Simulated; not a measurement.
Al4Ga3P7: single-point calculation

The run: single-point calculation of Al4Ga3P7 (slab, 14 atoms in the cell). Method and program: DFT, PBEsol, plane waves, PAW, no spin polarisation.

The structure derives from a Materials Project entry. Figures and captions count atoms from 1; the log counts them from 0 in places.

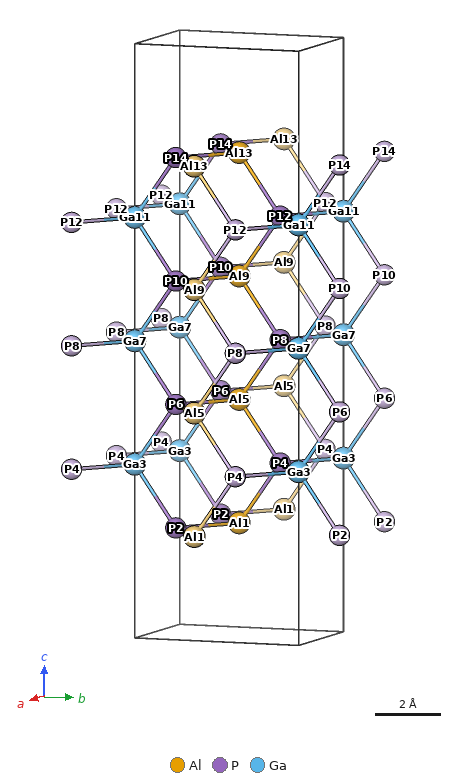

The structure as given in the input (ball-and-stick view of the cell of the calculation, with the vacuum cut short, seen slightly off an axis; neighbours outside the cell are drawn fainter; atoms are numbered from 1 in the order of the input).

## The input
```yaml
crystal:
  lattice:
    - [3.8590823657, 0.0, 0.0]
    - [0.0, 5.4523479547, 0.0]
    - [0.0, 0.0, 26.5772470971]
  atoms:
    - { symbol: Al, position: [0.5, 0.5, 0.2821962701] }
    - { symbol: P, position: [0.0, 0.2496783482, 0.2821962701] }
    - { symbol: Ga, position: [0.0, 0.0, 0.3547975134] }
    - { symbol: P, position: [0.5, 0.7503216518, 0.3547975134] }
    - { symbol: Al, position: [0.5, 0.5, 0.4273987567] }
    - { symbol: P, position: [0.0, 0.2496783482, 0.4273987567] }
    - { symbol: Ga, position: [0.0, 0.0, 0.5] }
    - { symbol: P, position: [0.5, 0.7503216518, 0.5] }
    - { symbol: Al, position: [0.5, 0.5, 0.5726012433] }
    - { symbol: P, position: [0.0, 0.2496783482, 0.5726012433] }
    - { symbol: Ga, position: [0.0, 0.0, 0.6452024866] }
    - { symbol: P, position: [0.5, 0.7503216518, 0.6452024866] }
    - { symbol: Al, position: [0.5, 0.5, 0.7178037299] }
    - { symbol: P, position: [0.0, 0.2496783482, 0.7178037299] }
basis:
  ecutwfc: 420
kpoints:
  mp_grid: { grid: [7, 5, 1] }
hamiltonian:
  xc: pbesol
scf:
  occupations: { method: cold, width: 0.1 }
output:
  forces: true
  eigenvalues: true
  stress: true
efield:
  axis: 3
  dipole_correction: true
  ramp_width: 0.04
```

Launched with:
```bash
dft run input.yaml --threads 1 --pin off --max-ram 2560MiB --backend cpu --events-out ev --progress --plain --runs-dir out
```

## The program's output
```
Engine: dft, x86_64-unknown-linux-gnu
Pseudopotentials: kind: paw
Pseudopotential: Al, paw, valence charge 3, recommended cutoff 420 eV (normal), Al.paw
Pseudopotential: P, paw, valence charge 5, recommended cutoff 420 eV (normal), P.paw
Pseudopotential: Ga, paw, valence charge 13, recommended cutoff 420 eV (normal), Ga.paw
Functional definition: PBEsol
  exchange = pbesol_x
  correlation = pbesol_c
Crystal: 14 atoms, lattice volume = 559.213 Å³
Basis set: ecut = 420 eV, 10951 PW (Γ), exchange–correlation on 54×80×360 points (8 copies of the dense FFT grid, shifted against one another)
Bands: 57, of which v1, the nominal top of the filled ones, is band 43 counted from 1 (42 counted from 0)
Symmetry: 2 space group operations
k-points: 12 of 35 (time reversal used)
Non-local potential: Al, projectors of the file, l = 0: 2, l = 1: 2, l = 2: 1
Non-local potential: P, projectors of the file, l = 0: 2, l = 1: 2, l = 2: 2
Non-local potential: Ga, projectors of the file, l = 0: 2, l = 1: 2, l = 2: 3, l = 3: 1
PAW form: soft (Blöchl's): semilocal exchange-correlation on the pseudo side does not see the compensation charge
PAW frozen core: Al, regenerated for the run's functional, and the local potential with it (the file was generated under x = pbe(κ = 0.804, μ = 0.2195149727645171), c = pbe(β = 0.06672455060314922))
PAW frozen core: P, regenerated for the run's functional, and the local potential with it (the file was generated under x = pbe(κ = 0.804, μ = 0.2195149727645171), c = pbe(β = 0.06672455060314922))
PAW frozen core: Ga, regenerated for the run's functional, and the local potential with it (the file was generated under x = pbe(κ = 0.804, μ = 0.2195149727645171), c = pbe(β = 0.06672455060314922))
PAW one-centre angular grid: Al, 110 points (default); XC on 64 Gauss nodes
PAW one-centre angular grid: P, 110 points (default); XC on 64 Gauss nodes
PAW one-centre angular grid: Ga, 590 points (default); XC on 64 Gauss nodes
Initial density: superposition of atomic densities (neutral atoms: chi_scale 0, normalization atom), corrected by the library's trained network
Initial wavefunctions: pseudopotential atomic-orbital guess
Functional: x = pbesol(κ = 0.804, μ = 0.12345679012345678), c = pbesol(β = 0.046)
SCF iter   1: F=—  HF=-18511.039527 eV  |F-HF|=—  |Δ(HF+E_count)|=         —  Δρ=2.55e-3  dr2=6.48e-2  ethr=1.77e-3  p=0.000 e·Å  D=6.05e-14 V/Å  ΔV_dip=-0.00 eV  dr2_dipole=1.48e-8  V_vac-E_F(+/−)=4.28/4.28 eV  ⟨swp⟩=11.2  Hψ=4023  notcnv=0  defer=4
efield: sawtooth ramp at fractional position 0.9800 (placed from the atoms, in the widest stretch of the axis that holds none; the zero of the levels goes with the place), width 0.0400; the density the first Hamiltonian is built on has a dipole p = 0.000 e·Å; the dipole correction subtracts the counter field D = 6.05e-14 V/Å, which shifts the + side's vacuum level by -0.00 eV against the − side's; the planar-averaged density in the ramp window peaks in size at 1.7e-5 e/Å³
preconditioner: auto → Resta (q_TF=auto, 1.997 Å⁻¹)  ε∞=2.6  [insulator: Δε(μ)=0.946 eV  Ē_g=11.380 eV  σ=0.100 eV  W_gap=1.00  n_scr=64 (ndim 8)  ℏωp=14.6 eV  f_vac=0.430  D(μ)=-0.00/eV (n_scr^D=0)  ε∞_Penn≈2.6  vacuum switching on, ρ_ref=9.4e-3 e/Å³]
SCF iter   2: F=—  HF=-18511.025133 eV  |F-HF|=—  |Δ(HF+E_count)|=   1.44e-2  S|Δr|=  2.55e-11  Δρ=1.21e-3  dr2=1.10e-2  ethr=7.53e-5  p=0.000 e·Å  D=1.82e-5 V/Å  ΔV_dip=-0.00 eV  dr2_dipole=9.41e-8  V_vac-E_F(+/−)=4.30/4.30 eV  ⟨swp⟩=2.8  Hψ=1343  notcnv=0  defer=11
SCF iter   3: F=—  HF=-18511.025547 eV  |F-HF|=—  |Δ(HF+E_count)|=   4.15e-4  S|Δr|=  5.95e-11  Δρ=4.58e-4  dr2=2.14e-3  ethr=1.28e-5  p=-0.000 e·Å  D=-6.91e-5 V/Å  ΔV_dip=0.00 eV  dr2_dipole=1.28e-6  V_vac-E_F(+/−)=4.29/4.29 eV  ⟨swp⟩=2.0  Hψ=1116  notcnv=0  defer=11
SCF iter   4: F=—  HF=-18511.025193 eV  |F-HF|=—  |Δ(HF+E_count)|=   3.55e-4  S|Δr|=  6.20e-12  Δρ=1.71e-4  dr2=4.96e-4  ethr=2.49e-6  p=0.000 e·Å  D=1.02e-4 V/Å  ΔV_dip=-0.00 eV  dr2_dipole=2.57e-6  V_vac-E_F(+/−)=4.31/4.31 eV  ⟨swp⟩=2.0  Hψ=1116  notcnv=0  defer=11
SCF iter   5: F=—  HF=-18511.025244 eV  |F-HF|=—  |Δ(HF+E_count)|=   5.13e-5  S|Δr|=  3.67e-11  Δρ=6.62e-5  dr2=1.81e-4  ethr=5.76e-7  p=-0.001 e·Å  D=-1.64e-4 V/Å  ΔV_dip=0.00 eV  dr2_dipole=6.24e-6  V_vac-E_F(+/−)=4.30/4.30 eV  ⟨swp⟩=2.1  Hψ=821  notcnv=0  defer=11
SCF iter   6: F=—  HF=-18511.025241 eV  |F-HF|=—  |Δ(HF+E_count)|=   2.71e-6  S|Δr|=  1.07e-11  Δρ=3.53e-5  dr2=1.05e-5  ethr=2.10e-7  p=0.000 e·Å  D=1.02e-4 V/Å  ΔV_dip=-0.00 eV  dr2_dipole=2.45e-6  V_vac-E_F(+/−)=4.30/4.31 eV  ⟨swp⟩=2.0  Hψ=743  notcnv=0  defer=11
SCF iter   7: F=—  HF=-18511.025102 eV  |F-HF|=—  |Δ(HF+E_count)|=   1.40e-4  S|Δr|=  1.09e-12  Δρ=1.50e-5  dr2=7.90e-6  ethr=1.22e-8  p=-0.001 e·Å  D=-1.65e-4 V/Å  ΔV_dip=0.00 eV  dr2_dipole=6.06e-6  V_vac-E_F(+/−)=4.31/4.30 eV  ⟨swp⟩=2.7  Hψ=1230  notcnv=0  defer=22
SCF iter   8: F=—  HF=-18511.025102 eV  |F-HF|=—  |Δ(HF+E_count)|=   3.59e-8  S|Δr|=  1.22e-13  Δρ=6.47e-6  dr2=5.39e-7  ethr=9.19e-9  p=0.000 e·Å  D=2.36e-5 V/Å  ΔV_dip=-0.00 eV  dr2_dipole=1.09e-7  V_vac-E_F(+/−)=4.30/4.30 eV  ⟨swp⟩=2.0  Hψ=721  notcnv=0  defer=24
SCF iter   9: F=-18511.025102 eV  HF=-18511.025102 eV  |F-HF|=3.40e-8  |Δ(HF+E_count)|=   1.76e-7  S|Δr|=  1.22e-13  Δρ=2.51e-6  dr2=4.55e-8  ethr=1.16e-10  p=0.000 e·Å  D=3.94e-6 V/Å  ΔV_dip=-0.00 eV  dr2_dipole=4.23e-9  V_vac-E_F(+/−)=4.30/4.30 eV  ⟨swp⟩=14.5  Hψ=4174  notcnv=0
SCF 1 converged in 9 iterations: F = -18511.025102 eV  dr2 = 4.55e-8
  greatest PAW one-centre occupation: 0.994 electrons in one spin orbital (limit 2), on the Ga atom at site 2 (counted from 0), in its partial waves of l = 2
SCF converged after 9 iterations
Stability not checked: this state was not tested for a lower state beside it, because cold or Methfessel-Paxton smearing, or corrected tetrahedra, fill the levels in a way that the test cannot read (fill_not_monotonic; see scf.lower_state_search)
Free energy (F): -18511.025102 eV
F+E_penalty+E_count: -18511.025102 eV  (lagrangian_ev)
Harris-Foulkes:  -18511.025102 eV  (|F-HF|=3.40e-8)
Internal energy: -18511.025102 eV  (E = F + TS)
E sigma→0 (E₀):  -18511.025102 eV
Fermi energy:    1.184434 eV
Step filling:    the computed levels leave a gap of 0.9418 eV = 9.4 smearing widths at the electron count; against every level under it full and every level over it empty, smearing changes F+E_penalty+E_count by -5.83e-12 meV and its σ→0 estimate by -9.91e-10 meV
Dipole field:    D = -0.000048 V/Å  (p = -0.000150 e·Å, saw-weighted, corrected)
Work function:   Φ+ = 4.3054 eV   Φ− = 4.3041 eV
Levels:          The Fermi level and band energies are counted from a zero that moves with the ramp; work functions are not
--- Per-component energies (eV) ---
  E_band       = -633.809976
  E_kinetic    = 923.645312
  E_local      = -46482.993698  (includes V_loc(G=0)·N_el)
  E_nonlocal   = 1559.933910
  E_hartree    = 22688.890352
  E_xc         = -785.392259
  E_vxc        = -709.444264  (∫ρ·V_xc dr)
  E_paw        = -11547.167836  (= ΣΔE_a)
  E_vpaw       = -1302.750900  (= ΣTr[D̂ρ^β])
  E_aug_tail   = -0.000319  (compensation charges beyond the density's cutoff)
  E_efield     = 0.000000  (sawtooth field / dipole correction)
  E_vefield    = 0.000000  (∫n·V_field dr)
  E_ewald      = 15129.071274
  E_core_change = 2.988162  (= ΣΔE_core)
  E_smearing   = 0.000000  (= −TS)
  E_closure    = -0.000000  (closes the sum)
  E_count      = -0.000000  (occupations off the electron count; not in F)
  Σ components = -18511.025102   (vs F -18511.025102, Δ=0.00e0)
--- Forces (eV/Å), atoms counted from 1 ---
  atom   1  Al     0.00000000    -1.29897868     1.41923504
  atom   2  P      0.00000000     0.54429963    -1.20792368
  atom   3  Ga     0.00000000     0.34112708     0.18619133
  atom   4  P      0.00000000     0.58307344    -0.58297900
  atom   5  Al     0.00000000    -0.31518495     0.10909830
  atom   6  P      0.00000000     0.00380195     0.07940775
  atom   7  Ga     0.00000000     0.16267907    -0.00001793
  atom   8  P      0.00000000     0.12097717     0.00002639
  atom   9  Al     0.00000000    -0.31519120    -0.10914169
  atom  10  P      0.00000000     0.00380149    -0.07935729
  atom  11  Ga     0.00000000     0.34113200    -0.18622025
  atom  12  P      0.00000000     0.58307457     0.58304944
  atom  13  Al     0.00000000    -1.29896261    -1.41924331
  atom  14  P      0.00000000     0.54431539     1.20793884
  max |Σ_I F_I| component: 6.39e-5 eV/Å
--- Stress (GPa, compression-positive) ---
       -0.933893       0.000000       0.000000
        0.000000      -1.169655       0.000040
        0.000000       0.000040      -0.031878
  P = ⅓ Tr σ = -0.7118 GPa (-7.118 kbar)
--- Band table (eV; the first three rows and the last of 12) ---
  k-point 0: bands = ["-13.7960", "-13.7763", "-13.7587", "-13.7563", "-13.7261", "-13.7161", "-13.7121", "-13.6907", "-13.6906", "-13.6590", "-13.6472", "-13.6347", "-13.6331", "-13.6297", "-13.6284", "-11.3098", "-10.8855", "-10.2814", "-9.2871", "-8.8380", "-8.6064", "-8.5663", "-5.4034", "-5.1919", "-4.9128", "-3.6763", "-2.9559", "-2.8512", "-2.6351", "-2.1982", "-1.8604", "-1.7166", "-1.3637", "-1.3621", "-0.8583", "-0.8477", "-0.4387", "-0.2428", "0.2157", "0.4965", "0.5746", "0.5779", "0.6098", "1.6213", "2.1053", "2.4208", "2.8760", "3.0551", "3.4454", "4.0726", "4.1185", "4.1760", "4.4505", "4.7203", "4.8667", "4.9440", "5.1744"]
  k-point 1: bands = ["-13.7977", "-13.7781", "-13.7593", "-13.7570", "-13.7267", "-13.7163", "-13.7124", "-13.6909", "-13.6908", "-13.6583", "-13.6471", "-13.6340", "-13.6324", "-13.6296", "-13.6284", "-11.1575", "-10.7478", "-10.1825", "-9.2875", "-9.1721", "-8.8299", "-8.8064", "-5.1693", "-4.9958", "-4.8392", "-4.2422", "-3.3442", "-2.3450", "-2.2870", "-2.1128", "-1.5702", "-1.5238", "-1.4273", "-1.2344", "-0.7656", "-0.5781", "-0.4946", "-0.2353", "0.0982", "0.2662", "0.2774", "0.2938", "0.6221", "1.8532", "1.9821", "2.5974", "3.0533", "3.3462", "3.3899", "3.6332", "3.8543", "4.1610", "4.2918", "4.8756", "5.0570", "5.3328", "5.3810"]
  k-point 2: bands = ["-13.8003", "-13.7809", "-13.7602", "-13.7581", "-13.7274", "-13.7166", "-13.7128", "-13.6912", "-13.6911", "-13.6572", "-13.6471", "-13.6329", "-13.6313", "-13.6296", "-13.6284", "-10.7377", "-10.3848", "-9.9820", "-9.8959", "-9.6204", "-9.0644", "-9.0157", "-5.3205", "-4.9727", "-4.3984", "-4.1428", "-3.6756", "-2.8884", "-2.0198", "-1.3769", "-1.1863", "-1.1556", "-0.8783", "-0.8207", "-0.5552", "-0.5386", "-0.4673", "-0.4118", "-0.3698", "-0.0639", "-0.0507", "0.3082", "0.3736", "1.5799", "1.6844", "2.8086", "3.2026", "3.4897", "3.6577", "3.8900", "4.0185", "4.0265", "4.3255", "5.0237", "5.1044", "5.2582", "5.4121"]
  k-point 11: bands = ["-13.7854", "-13.7647", "-13.7599", "-13.7586", "-13.7475", "-13.7237", "-13.7210", "-13.6933", "-13.6830", "-13.6632", "-13.6449", "-13.6446", "-13.6425", "-13.6191", "-13.6188", "-9.6607", "-9.3682", "-9.3275", "-9.0573", "-8.9786", "-8.3743", "-8.2805", "-5.5950", "-5.5079", "-5.4328", "-4.8973", "-4.6667", "-4.3359", "-4.2452", "-2.9097", "-2.7207", "-2.4487", "-2.3048", "-1.8370", "-1.7283", "-1.4717", "-1.4536", "-1.0309", "-1.0006", "-0.7155", "-0.5566", "0.3279", "0.6331", "1.6189", "1.8439", "3.2430", "3.6026", "3.8022", "4.2331", "4.4600", "4.6576", "4.6827", "5.0194", "5.1950", "5.4330", "5.5504", "5.7669"]
```

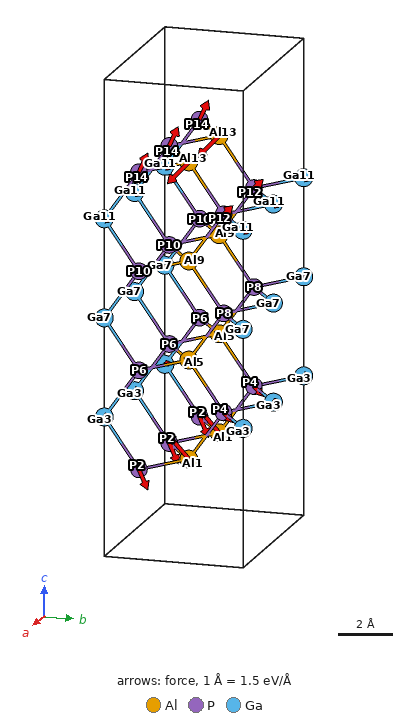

Forces on the atoms as red arrows (ball-and-stick view of the 2 × 1 repeat of the cell, with the vacuum cut short, seen slightly off an axis; atoms are numbered from 1 in the order of the input); the smallest are left out. The largest act on Al1, Al13 (1.92 eV/Å); P2, P14 (1.32 eV/Å); P4, P12 (0.82 eV/Å). The geometry is not a stationary point of this energy.

## Results in brief

- outcome: converged
- electrons treated: 86
- free energy: −18511.0251 eV
- Fermi energy: 1.184 eV
- gap on the k-point mesh: 0.94 eV
- largest force (length of the vector): 1.924 eV/Å
- hardware: 1 thread of Intel Xeon @ 2.70GHz, 189 GiB of memory available, shared host
- wall time: 57 s
- peak memory: 0.78 GiB

## Remarks

Settings chosen away from the usual ones: scf.occupations.method set to cold (from gaussian); scf.occupations.width set to 0.1 (from 0.05).
